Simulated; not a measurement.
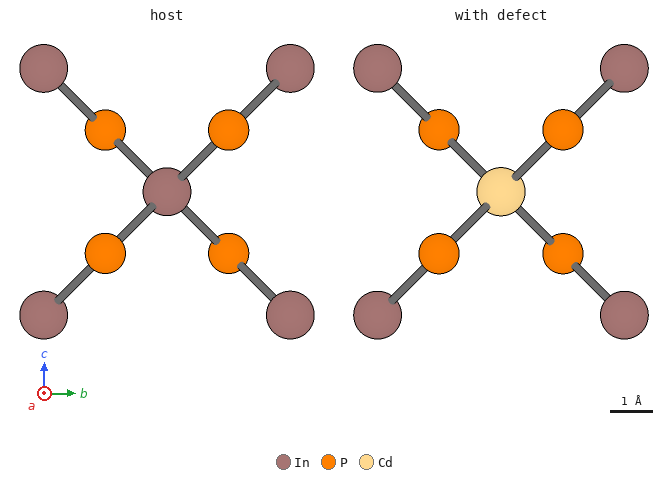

Left: perfect InP. Right: the same region with one point defect, after relaxing the atoms in a supercell of 32 sites. Style: ball-and-stick. Shown: the atoms within 4.6 Å of one point, in a slice 3.4 Å thick across the line of sight, along the a axis.

Level of theory: DFT PBE, scalar-relativistic, plane waves, PAW. (plane-wave cutoff 420 eV; k-point mesh 2 × 2 × 2; occupations gaussian; smearing width 0.02 eV; mesh shifted by (0.5, 0.5, 0.5); no spin polarisation) The cell is small and the k-mesh coarse, so the numbers are rough. A uniform background neutralises the charged cell. The axes drawn are those of the host's conventional cell.

Which defect is it?

An indium atom is replaced by cadmium.

The charge state of the cell is +1.

What does the relaxation do around it?

In the host the In atom has 4 P at 2.58 Å; the Cd atom ends with 4 P at 2.59 Å.

Wall times with 32 atoms in the input, where recorded: PBE single point, 11 s on 4 threads of Arm Neoverse V2; PBE relaxation, 51 s on 4 threads of Arm Neoverse V1. The times give a sense of scale, and aren't a controlled comparison. The machines were shared, so the times are rough. The program was a development build.
